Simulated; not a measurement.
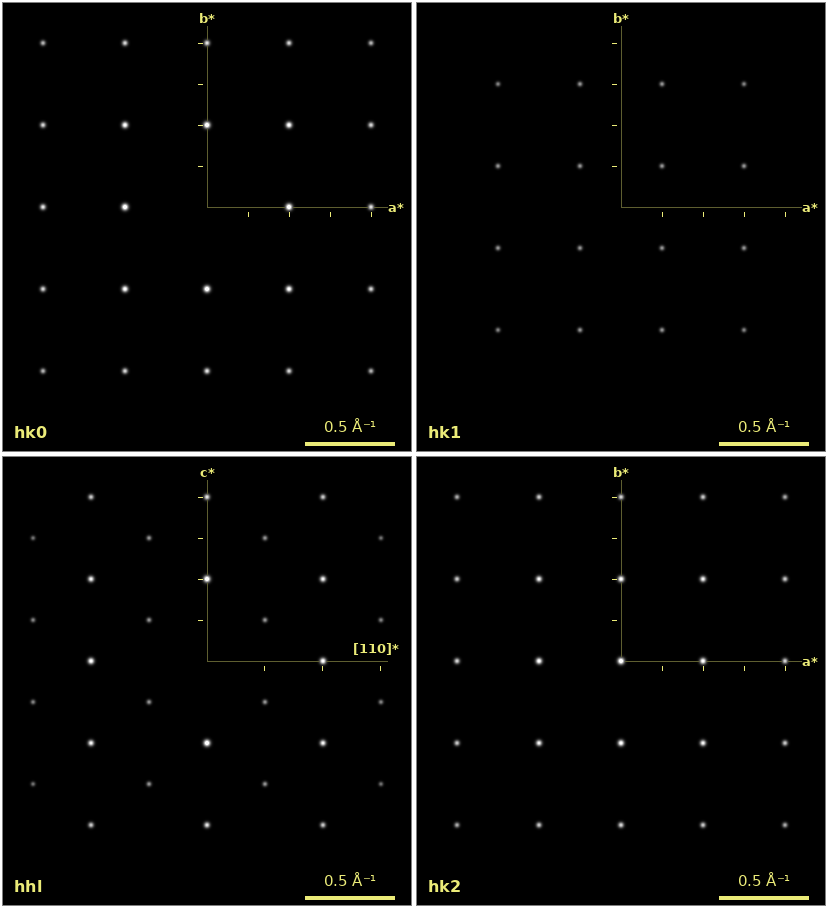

Simulated precession-type sections (X-rays; kinematic intensities, B = 0.5 Å²). The ticks mark integer indices of the conventional cell.

> Read the reciprocal cell and give the direct cell.

a* = 0.231, b* = 0.231, c* = 0.231 Å⁻¹; the cell is cubic with a = 4.32 Å.

> List the systematic absences.

Reflections are present only under these conditions. hkl: h + k = 2n, h + l = 2n; hk0: h = 2n, k = 2n; hhl: h + l = 2n; h00: h = 2n. The lattice is face-centred (F).

> Which space groups fit?

The intensities have Laue symmetry m-3m (the hk0 layer shows 4mm, hk1 shows 4mm). With these conditions the candidates are F432 (No. 209), F-43m (No. 216), Fm-3m (No. 225). Diffraction geometry alone does not choose among them; the structure has Fm-3m. The compound is MgO. Structure: the input geometry of an electronic-structure calculation (not necessarily at equilibrium).

Timing: the calculation behind this (2 atoms in its input) needed 3.3 s on 2 threads of Intel Xeon at 2.5 GHz (Skylake/Cascade Lake), with a peak memory of 0.28 GiB. The host was shared with other jobs. The program was a development build.
